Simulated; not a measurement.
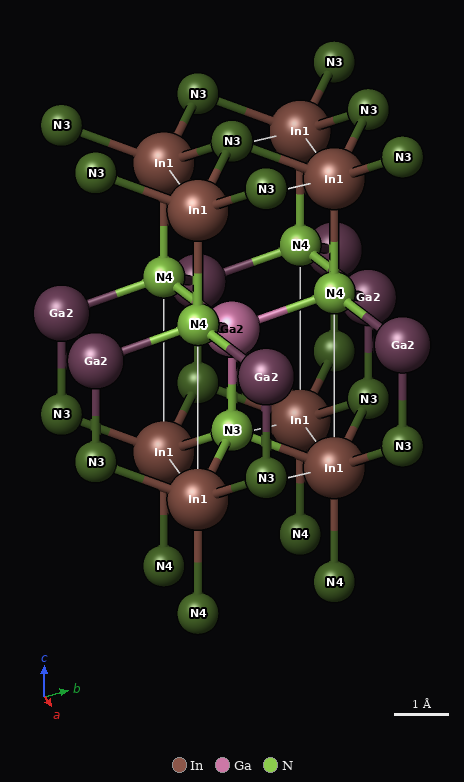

**Figure 1.** The structure (ball-and-stick view of the cell of the calculation, seen slightly off an axis; neighbours outside the cell are drawn fainter; atoms are numbered from 1 in the order of the input).

**InGaN$_{2}$: a failed or faulty run and its cure**

System: InGaN$_{2}$ (4 atoms in the cell).
Method of the first run: DFT, PBE, plane waves, PAW, PAW set soft_1.

The structure derives from a Materials Project entry. Text and figures count atoms from 1; the logs count them from 0 in places.

**Input, the first run**
```yaml
crystal:
  lattice:
    - [3.3455, 0.0, 0.0]
    - [-1.67275, 2.8972879883, 0.0]
    - [0.0, 0.0, 5.5610569433]
  atoms:
    - { symbol: In, position: [0.0, 0.0, 0.9977563084] }
    - { symbol: Ga, position: [0.6666666667, 0.3333333333, 0.4955191218] }
    - { symbol: "N", position: [0.6666666667, 0.3333333333, 0.145558828] }
    - { symbol: "N", position: [0.0, 0.0, 0.6027647418] }
basis:
  ecutwfc: 520.0
kpoints:
  mp_grid: { grid: [12, 12, 6] }
hamiltonian:
  xc: pbe
  pseudopotentials: { kind: paw, paw: { folder: soft_1 } }
scf:
  occupations: { method: gaussian, width: 0.03 }
  convergence: { dr2_threshold: 0.0 }
  max_iter: 75
output:
  forces: true
  eigenvalues: true
  stress: true
```

Launched with:
```bash
dft run input.yaml --threads 1 --pin off --max-ram 2048MiB --backend cpu --events-out ev --progress --plain --runs-dir out
```

Hardware: 1 thread of Arm Neoverse N1, 98 GiB of memory available, shared host.

**Output (the first run)**
```
Error: invalid value for `scf.convergence.dr2_threshold`: must be finite and > 0; got 0 eV
```

> What went wrong, and how is the input to be mended?

The input was spoiled on purpose: a threshold that can't be met (`scf.convergence.dr2_threshold`). The program refused the input: “invalid value for `scf.convergence.dr2_threshold`: must be finite and > 0; got 0 eV”

A run of the same system that converges differs from this input as follows (lines with − go, lines with + come):
```diff
-  convergence: { dr2_threshold: 0.0 }
-  max_iter: 75
```

**Output, shortened to warnings, some set-up lines, iterations and results (the second run)**
```
Basis set: ecut = 520 eV, 1449 PW (Γ), exchange–correlation on 50×50×90 points (8 copies of the dense FFT grid, shifted against one another)
Symmetry: 6 space group operations
k-points: 100 of 864 (time reversal used)
Initial density: superposition of atomic densities (chi_scale 0.1, normalization cell, long waves kept (reshape's long-wave potential 0.07 eV rms))
[...]
SCF iter   1: F=—  HF=-10150.520282 eV  |F-HF|=—  |Δ(HF+E_count)|=         —  Δρ=9.08e-2  dr2=4.81e0  ethr=3.10e-3  ⟨swp⟩=5.2  Hψ=9860  notcnv=0
SCF iter   2: F=—  HF=-10149.531458 eV  |F-HF|=—  |Δ(HF+E_count)|=   9.89e-1  Δρ=4.32e-2  dr2=1.04e0  ethr=3.10e-3  ⟨swp⟩=2.1  Hψ=3959  notcnv=0
SCF iter   3: F=—  HF=-10149.289478 eV  |F-HF|=—  |Δ(HF+E_count)|=   2.42e-1  Δρ=8.46e-3  dr2=3.53e-2  ethr=2.89e-3  ⟨swp⟩=2.0  Hψ=3106  notcnv=0
SCF iter   4: F=—  HF=-10149.291875 eV  |F-HF|=—  |Δ(HF+E_count)|=   2.40e-3  Δρ=3.07e-3  dr2=3.30e-3  ethr=9.79e-5  ⟨swp⟩=2.0  Hψ=5053  notcnv=0
SCF iter   5: F=—  HF=-10149.291225 eV  |F-HF|=—  |Δ(HF+E_count)|=   6.50e-4  Δρ=1.03e-3  dr2=7.05e-4  ethr=9.16e-6  ⟨swp⟩=2.0  Hψ=4386  notcnv=0
SCF iter   6: F=—  HF=-10149.291631 eV  |F-HF|=—  |Δ(HF+E_count)|=   4.06e-4  Δρ=3.33e-4  dr2=7.74e-5  ethr=1.96e-6  ⟨swp⟩=2.0  Hψ=4125  notcnv=0
SCF iter   7: F=—  HF=-10149.291701 eV  |F-HF|=—  |Δ(HF+E_count)|=   7.00e-5  Δρ=8.39e-5  dr2=4.50e-6  ethr=2.15e-7  ⟨swp⟩=2.0  Hψ=3882  notcnv=0
SCF iter   8: F=—  HF=-10149.291707 eV  |F-HF|=—  |Δ(HF+E_count)|=   5.70e-6  Δρ=1.74e-5  dr2=2.13e-7  ethr=1.25e-8  ⟨swp⟩=2.1  Hψ=3894  notcnv=0
SCF iter   9: F=-10149.291707 eV  HF=-10149.291707 eV  |F-HF|=6.66e-9  |Δ(HF+E_count)|=   2.20e-7  Δρ=5.08e-6  dr2=1.35e-8  ethr=2.78e-10  ⟨swp⟩=5.3  Hψ=10104  notcnv=0
SCF 1 converged in 9 iterations: F = -10149.291707 eV  dr2 = 1.35e-8
SCF converged after 9 iterations
Free energy (F): -10149.291707 eV
Harris-Foulkes:  -10149.291707 eV  (|F-HF|=6.66e-9)
Internal energy: -10149.291707 eV  (E = F + TS)
E sigma→0 (E₀):  -10149.291707 eV
Fermi energy:    9.911432 eV
--- Per-component energies (eV) ---
  E_band       = -7.486638
  E_kinetic    = 587.604548
  E_local      = -2646.261058  (includes V_loc(G=0)·N_el)
  E_nonlocal   = 309.348493
  E_hartree    = 1386.676752
  E_xc         = -323.197648
  E_vxc        = -293.905110  (∫ρ·V_xc dr)
  E_paw        = -6464.712683  (= ΣΔE_a)
  E_vpaw       = -737.630164  (= ΣTr[D̂ρ^β])
  E_aug_tail   = -0.000103  (compensation charges beyond the density's cutoff)
  E_ewald      = -2998.750008
  E_smearing   = -0.000000  (= −TS)
  E_closure    = -0.000000  (closes the sum)
  Σ components = -10149.291707   (vs F -10149.291707, Δ=0.00e0)
--- Forces (eV/Å), atoms counted from 1 ---
  atom   1  In    -0.00000000     0.00000000    -0.27639415
  atom   2  Ga     0.00000000     0.00000000    -0.05934455
  atom   3  N      0.00000000     0.00000000     0.25852826
  atom   4  N      0.00000000     0.00000000     0.07720891
  max |Σ_I F_I| component: 1.53e-6 eV/Å
--- Stress (GPa, compression-positive) ---
        5.964704       0.000000       0.000000
        0.000000       5.964704       0.000000
        0.000000       0.000000       1.762401
  P = ⅓ Tr σ = 4.5639 GPa (45.639 kbar)
```

**The two runs side by side**

```csv
quantity,the first run,the second run
outcome,refused,converged
free energy per atom (eV),–,−2537.3229
gap on the mesh (eV),–,0.30
pressure (GPa),–,4.56
volume per atom (Å³),–,13.48
largest force (eV/Å),–,0.276
SCF iterations,–,9
irreducible k-points,–,100
plane waves at Γ,–,1449
```
